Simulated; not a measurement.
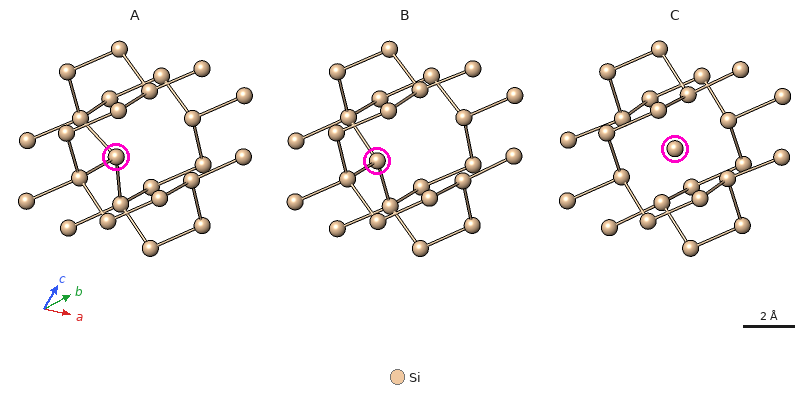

3 geometries from a converged minimum-energy path of a defect cell of composition Si (cell charge +2) (53 atoms in the cell), shuffled. A ball-and-stick model of the atoms within 4.9 Å of the middle of the path, seen from a free direction. The moving atom is ringed, with any periodic copies. Bonds to atoms that aren't drawn are left out.

The calculation used DFT PBE, scalar-relativistic, plane waves, PAW. Set-up: plane-wave cutoff 420 eV; k-point mesh 2 × 2 × 2; Gaussian smearing 0.02 eV; 5 movable images; climbing image.

> Which frame is the top of the path?

C. In order along the path, whose images run from 0 to 6: C (image 3, +0.48 eV), A (image 5, +0.07 eV), B (image 6, 0.00 eV). A Si atom travels furthest, 2.53 Å from end to end, along [−1 −1 −1], on a straight line. At the highest image its nearest neighbour (Si) is 2.79 Å away, against 2.35 Å at the start, and the surrounding atoms stand up to 0.23 Å off the mean of their end positions. Breaking: 3 Si–Si (2.35 → 4.00 Å). Forming: 3 Si–Si (4.00 → 2.35 Å).

Limits of the set-up: the cell is charged, on a uniform background, and energies carry no finite-size correction.

Cost: 12 min on 8 threads of Intel(R) Xeon(R) Processor @ 2.50GHz (Skylake/Cascade Lake), with other jobs on the host, peak memory 12 GiB.
